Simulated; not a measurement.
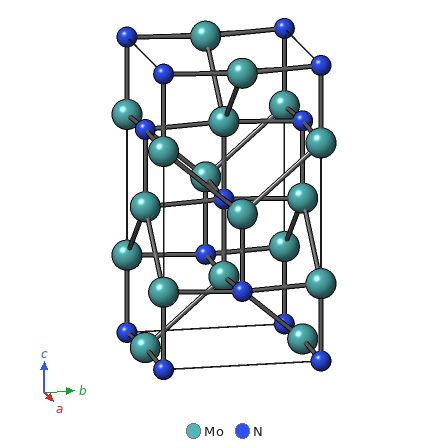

System: Mo₂N, space group I4_1/amd (No. 141). The picture shows the conventional cell.

Input file:
```
crystal:
  lattice:
    - [-2.115799357, 2.115799357, 3.9817829733]
    - [2.115799357, -2.115799357, 3.9817829733]
    - [2.115799357, 2.115799357, -3.9817829733]
  atoms:
    - { symbol: Mo, position: [0.2618876781, 0.2618876781, 0.0] }
    - { symbol: Mo, position: [0.0118876781, 0.5118876781, 0.5] }
    - { symbol: Mo, position: [0.4881123219, 0.9881123219, 0.5] }
    - { symbol: Mo, position: [0.7381123219, 0.7381123219, 0.0] }
    - { symbol: "N", position: [0.0, 0.0, 0.0] }
    - { symbol: "N", position: [0.75, 0.25, 0.5] }
basis:
  ecutwfc: 420
kpoints:
  mp_grid: { grid: [12, 12, 12] }
hamiltonian:
  xc: pbe
scf:
  occupations: { method: fermi_dirac, width: 0.15 }
output:
  eigenvalues: true
phonons:
  method: dfpt
  eigenvectors: true
```

Command:
```bash
dft run input.yaml --threads 2 --pin off --max-ram 7168MiB --backend cpu --events-out ev --progress --plain --runs-dir out
```

Computed with an electronic-structure code: harmonic phonon frequencies at the zone centre with atoms at rest in the given cell, without the long-range term of polar modes, the three translations left out, imaginary frequencies are negative; plane waves with PAW datasets, Γ-centred k mesh. Level: PBE, no spin polarisation.

wave cutoff 420 eV; k mesh 12×12×12; occupations Fermi–Dirac; smearing width 0.15 eV; pressure 6 GPa; phonon method linear response.

Predict the zone-centre optical phonon frequencies (the three acoustic modes are left out).

No frequency is imaginary, so the structure is stable to these displacements (zone-boundary modes weren't tested here). The highest mode lies at 626.3 cm⁻¹. The optical modes lie at 42.2, 121.8 (×2), 171.3 (×2), 175.2 (×2), 215.2, 221.2, 398.4 (×2), 415.8 (×2), 589.4, 626.3 cm⁻¹.

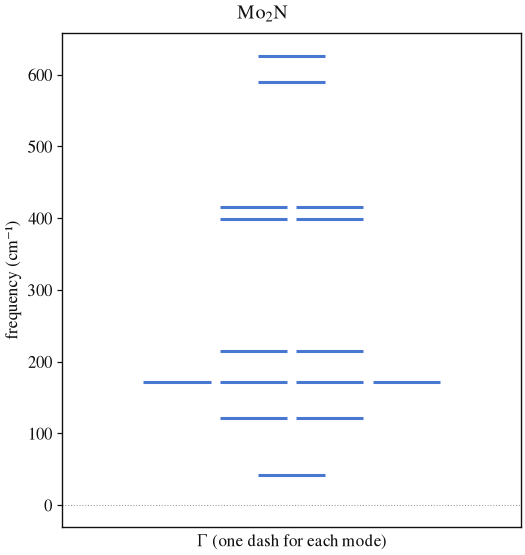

Note: metal sensitive to the k mesh.

Run time: the PBE phonon run behind this took 5.8 min of wall time on 2 threads of Arm Neoverse V1, with a peak memory of 2.5 GiB. The host was shared with other jobs. The program was a development build.
